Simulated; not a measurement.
Ge

```xyz
2
Lattice="2.7943 0.0000 0.0000 0.0000 5.2010 0.0000 0.0000 0.0000 2.6982" Properties=species:S:1:pos:R:3 pbc="T T T"
Ge    0.0000    2.6005    0.0000
Ge    1.3971    0.0000    0.0000
```

Space group Cmmm; a structure from a database of computed crystals, not necessarily the ambient phase; computed pressure about −3 GPa in this cell.

These are results of an electronic-structure code, Kohn-Sham DFT of a periodic cell, HSE06, built-in PAW, not measurements.

### What can the converged valence pseudo-density and electron localisation function tell about the bonding?

Ge–Ge (2.70 Å): the density is about 0.36 e/Å³ at the midpoint; the ELF peaks at about 0.65 between the atoms.

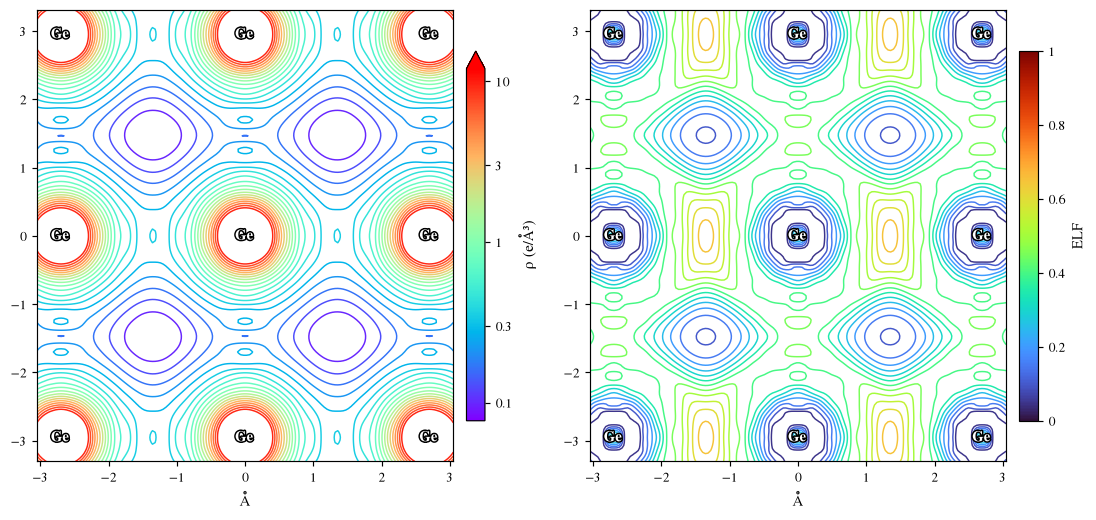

Computed valence pseudo-density and electron localisation function on the (11̄0) plane of the conventional cell, in this order. 

Time and hardware: the run behind this took 8.5 s (wall time) on 2 threads of Arm Neoverse V2, with a peak memory of 0.69 GiB. The host was shared, and the program was a development build.
